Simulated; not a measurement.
A series of calculations on AlGaN2

## 1. Relaxation

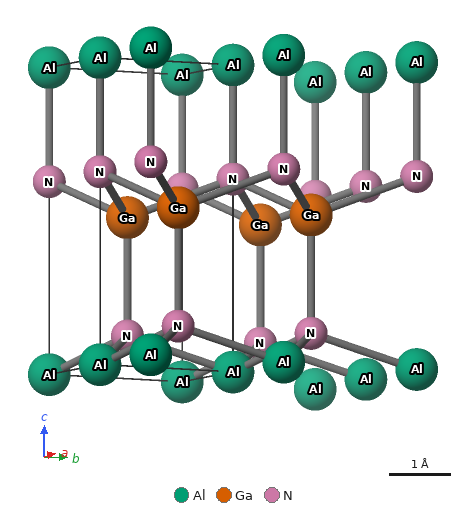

This is the input geometry for a relaxation of a crystal of AlGaN₂ (set up in P3m1). Style: ball-and-stick. Shown: the cell of the calculation, repeated 2 × 2 × 1 with one cell outlined, from a free direction.

Method: DFT LDA, scalar-relativistic, plane waves, PAW.

Input
```yaml
crystal:
  lattice:
    - [3.1452826441, 0.0, 0.0]
    - [-1.572641322, 2.7238946718, 0.0]
    - [0.0, 0.0, 5.09689373]
  atoms:
    - { symbol: Al, position: [0.0, 0.0, 0.99926377] }
    - { symbol: Ga, position: [0.66666667, 0.33333333, 0.49717421] }
    - { symbol: "N", position: [0.66666667, 0.33333333, 0.11180364] }
    - { symbol: "N", position: [0.0, 0.0, 0.62815839] }
basis:
  ecutwfc: 420
kpoints:
  mp_grid: { grid: [12, 12, 6] }
hamiltonian:
  xc: lda
scf:
  occupations: { method: gaussian, width: 0.02 }
output:
  forces: true
  stress: true
  eigenvalues: true
  write_density: true
  write_potential: true
  elf: true
  volumetric_format: npy
relax:
  adjacent_minimum: "off"
  f_tol: 0.005
  max_steps: 80
  cell: { stress_tol: 0.05 }
```

Launched with:
```bash
dft run input.yaml --threads 1 --pin off --max-ram 2560MiB --backend cpu --events-out ev --progress --plain --runs-dir out
```

**What does the optimiser find from here?**

After 4 accepted moves (6 points after the start) the energy has fallen by 4.6 meV per atom. Largest force component: 0.18 eV/Å at the start, 0.00089 eV/Å at the end. The pressure goes from −4.99 to 0.00 GPa. At 2 points the geometry stayed and the basis and grid were re-selected for the new cell (energy shift of 1.0 meV per atom at most each time). N4 moves most relative to the cell: 0.007 Å along −c. Largest moves by element: N 0.007 Å, Al 0.001 Å. Ga stays in place. The drawn cell changes as follows: a = b 3.145 → 3.119 Å (−0.8 %), c 5.097 → 5.052 Å (−0.9 %); the volume changes by −2.5 %. Near-neighbour distances that change, for instance: Ga2–N3 1.964 → 1.942 Å, Ga2–N4 1.935 → 1.916 Å, Al1–N3 1.904 → 1.890 Å, Al1–N4 1.891 → 1.883 Å. The space group stays P3m1 (No. 156).

History of the run:

| step | E − E(0), meV/atom | largest force component, eV/Å | pressure, GPa | volume, Å³/atom | note |
| --- | --- | --- | --- | --- | --- |
| 0 | 0.00 | 0.1779 | -4.99 | 10.917 |  |
| 1 | -4.31 | 0.0647 | -2.19 | 10.763 |  |
| 2 | -5.59 | 0.0091 | 0.08 | 10.647 |  |
| 3 | -5.58 | 0.0026 | 0.00 | 10.651 |  |
| 4 | -4.59 | 0.0029 | -0.14 | 10.651 | same geometry, new basis |
| 5 | -4.62 | 0.0009 | 0.00 | 10.644 |  |
| 6 | -4.60 | 0.0009 | 0.00 | 10.644 | same geometry, new basis |

The end point in the same view:

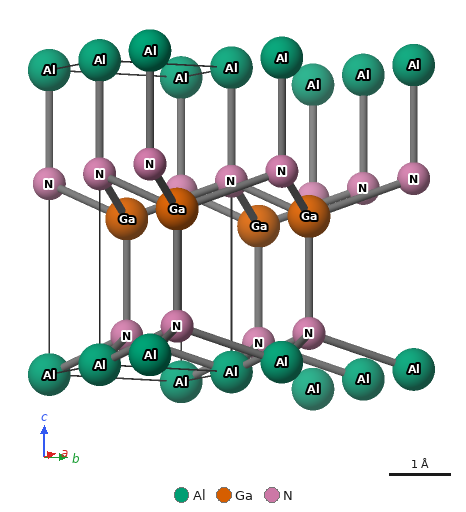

## 2. A change

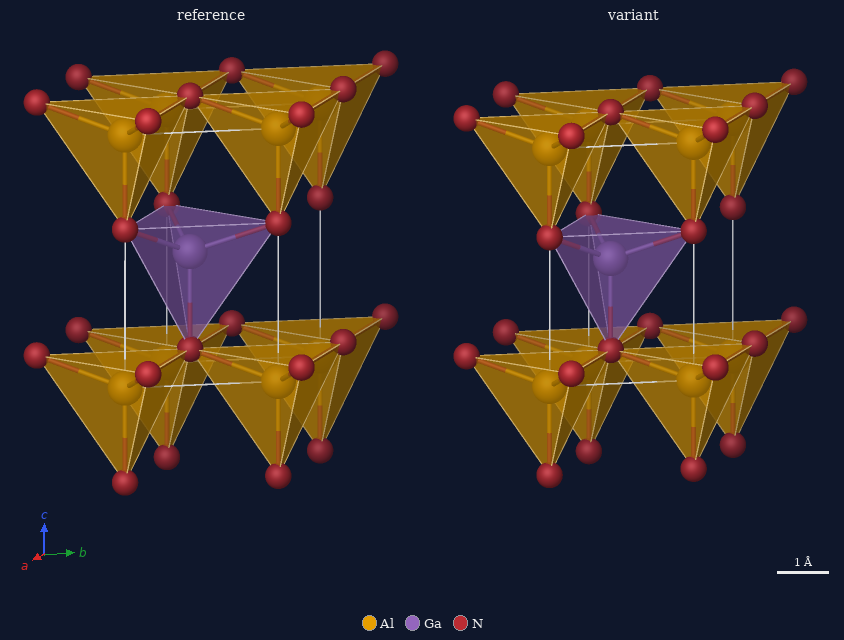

Left: a crystal of AlGaN$_{2}$ (set up in P3m1). Right: the same structure after one change, at the same scale. The picture is a polyhedral view of the cell of the calculation, seen slightly off an axis.

Level of theory: DFT LDA, scalar-relativistic, plane waves, PAW. Settings: plane-wave cutoff 420 eV; k-point mesh 12 × 12 × 6; occupations gaussian; smearing width 0.02 eV; no spin polarisation.

Q: Which change leads from the left to the right?

A: Equal strain along all axes, −6.0 %, is applied. The cell is then held and the atoms relaxed.

Q: What does the change do?

A: The energy rises by 270 meV per atom. Pressure: 0.0 GPa before, 56.1 GPa after. The principal stresses (compression positive) are 55.2 GPa along c and 56.5 GPa across it. The volume changes by −16.9 %, with a = b 3.119 → 2.932 Å (−6.0 %), c 5.052 → 4.749 Å (−6.0 %). The largest moves relative to the cell, 0.005 Å, are those of N atoms. By element the largest moves are N 0.005 Å, Ga 0.005 Å, Al 0.004 Å. Near-neighbour distances before and after: Al–N 1.888 → 1.769 to 1.774 Å, Ga–N 1.942 → 1.826 Å, Ga–N 1.916 → 1.805 Å. The space group stays P3m1 (No. 156).

## 3. Series

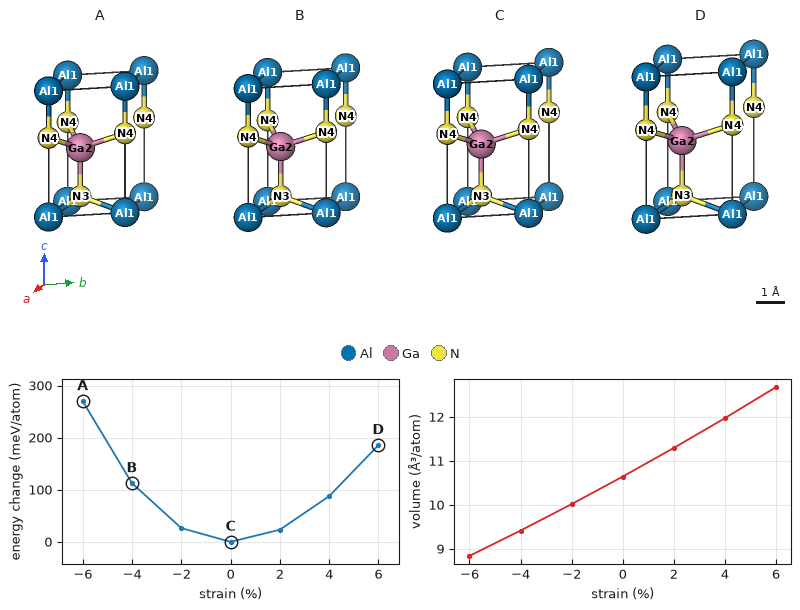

Members of a series of calculations on crystalline AlGaN2 (set up in P3m1), marked on the first curve. Style: ball-and-stick. Shown: the cell of the calculation, slightly off an axis.

These are results of an electronic-structure code, DFT LDA, scalar-relativistic, plane waves, PAW, not measurements. (plane-wave cutoff 420 eV; k-point mesh 12 × 12 × 6; occupations gaussian; smearing width 0.02 eV; no spin polarisation)

Which kind of strain is it, and how does the structure respond?

Answer. Equal strain along all axes, cell held, atoms relaxed. A (strain −6.0 %): energy change 270 meV/atom, volume 8.84 Å³ per atom. B (strain −4.0 %): energy change 112 meV/atom, volume 9.42 Å³ per atom. C (strain 0.0 %): energy change 0.0 meV/atom, volume 10.64 Å³ per atom. D (strain 6.0 %): energy change 186 meV/atom, volume 12.68 Å³ per atom. The rest compares A with D. Cell: a = b 2.932 → 3.307 Å (+12.8 %), c 4.749 → 5.355 Å (+12.8 %). Volume +43.4 %. Among the bonded contacts that change: Ga–N 1.826 → 2.062 Å, Al–N 1.772 → 1.993 to 2.004 Å, Ga–N 1.805 → 2.030 Å.

Wall times with 4 atoms in the input, where recorded: LDA single point, 12 s on one thread of Intel Xeon at 2.5 GHz (Skylake/Cascade Lake); LDA relaxation (6 runs), 18 to 27 s each on one thread of virtual AMD Turin (Zen 5); LDA cell relaxation, 27 s on one thread of Intel Xeon 6975P-C (Granite Rapids). The times give a sense of scale, and aren't a controlled comparison. The hosts were shared with other jobs. The program was a development build.
